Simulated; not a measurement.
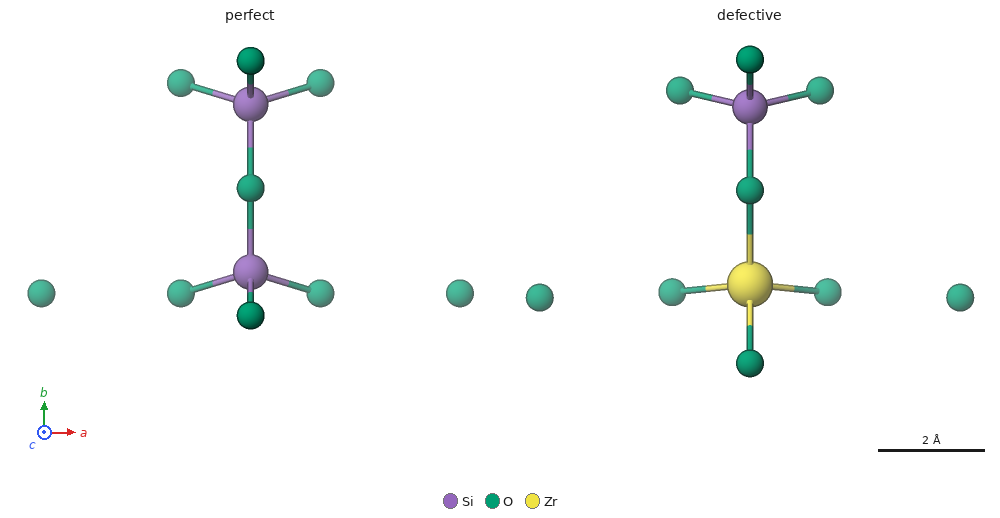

Left: perfect SiO2. Right: the same region with one point defect, after relaxing the atoms in a supercell of 48 sites. Style: ball-and-stick. Shown: the atoms within 4.6 Å of one point, in a slice 3.4 Å thick across the line of sight, along the c axis.

Theory: DFT PBE, scalar-relativistic, plane waves, PAW. Settings: plane-wave cutoff 420 eV; k-point mesh 2 × 2 × 2; occupations gaussian; smearing width 0.01 eV; mesh shifted by (0.5, 0.5, 0.5); no spin polarisation. The cell is small and the k-mesh coarse, so the numbers are rough. The axes drawn are those of the host's conventional cell.

**What kind of defect was made?**

A silicon atom is replaced by zirconium.

The charge state of the cell is 0.

**What does the relaxation do around it?**

In the host the Si atom has 4 O at 1.61 to 1.63 Å; the Zr atom ends with 4 O at 1.93 to 1.97 Å. Of the host's atoms, an oxygen atom moves furthest from its site, by 1.03 Å. The Zr atom itself moves about 0.42 Å from where it was put, the exact value depending on how a shift of the host is counted. Relaxing the atoms from the host's sites lowers the energy by 10.10 eV. At a tolerance of 0.02 Å the relaxed supercell has space group Cm.

Wall time of the runs with 48 atoms in the input, where recorded: PBE single point, 8.3 s; PBE relaxation, 7.5 min. They ran on 4 threads of Arm Neoverse V1. Launch command: `dft run input.yaml --threads 4 --pin off --max-ram 10240MiB --backend cpu --events-out ev --progress --plain --runs-dir out`. Each time covers all that its run computed. The machines were shared with other jobs. The program was a development build.
